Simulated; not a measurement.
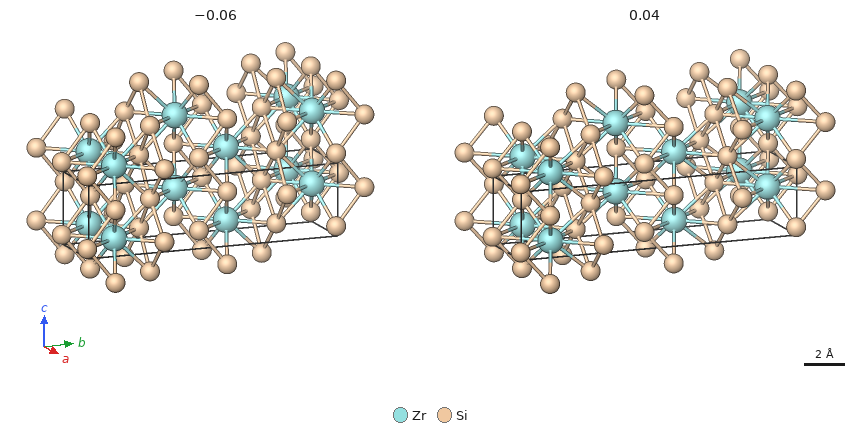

A crystal of ZrSi$_{2}$ (set up in Cmcm), under biaxial strain in the a–b plane (c and atoms relaxed), with energies (extrapolated to zero smearing) counted from the relaxed crystal, which is the row at zero. The picture shows the first and the last member. Style: ball-and-stick. Shown: the cell of the calculation, repeated 1 × 1 × 2 with one cell outlined, slightly off an axis.

Computed with an electronic-structure code: DFT PBEsol, scalar-relativistic, plane waves, PAW. Set-up: plane-wave cutoff 420 eV; k-point mesh 10 × 4 × 10; occupations gaussian; smearing width 0.1 eV; no spin polarisation; force threshold 0.008 eV/Å.

```csv
strain,energy (meV/atom),a (Å),b (Å),c (Å)
−0.06,103.53,3.454,13.692,3.811
−0.04,44.58,3.527,13.983,3.750
−0.02,10.90,3.601,14.275,3.702
0.0,0.00,3.674,14.566,3.657
0.02,?,?,?,?
0.04,38.15,3.821,15.149,3.575
```

### One row is withheld. What does the calculation give there?

A parabola through three neighbouring rows (−0.02, 0.0, 0.04) gives, with Lagrange weights, (−0.3333)(10.90) + (1.0000)(0.00) + (0.3333)(38.15) = 9.08 meV/atom. The calculation gives 10.23 meV/atom (a = 3.748 Å, b = 14.857 Å, c = 3.615 Å). The estimate is 1.15 meV/atom too low. From the first member to the last: Zr–Zr 3.454 → 3.821 Å, Si–Zr 2.784 → 3.082 Å, Zr–Zr 3.398 → 3.684 Å.

The whole series:

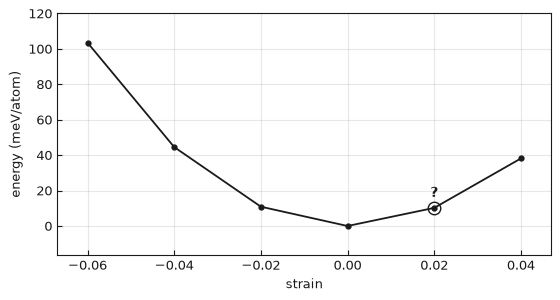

Whether another phase lies lower wasn't checked.

Wall-clock times with 12 atoms in the input, where recorded: PBEsol single point, 74 s on one thread of Arm Neoverse V2; PBEsol cell relaxation (5 runs), 3.8 to 4.6 min each on one thread of Intel Xeon 6975P-C (Granite Rapids). Launch command: `dft run input.yaml --threads 1 --pin off --max-ram 2560MiB --backend cpu --events-out ev --progress --plain --runs-dir out`. The times give a sense of scale, and aren't a controlled comparison. The hosts were shared, and the program was a development build.
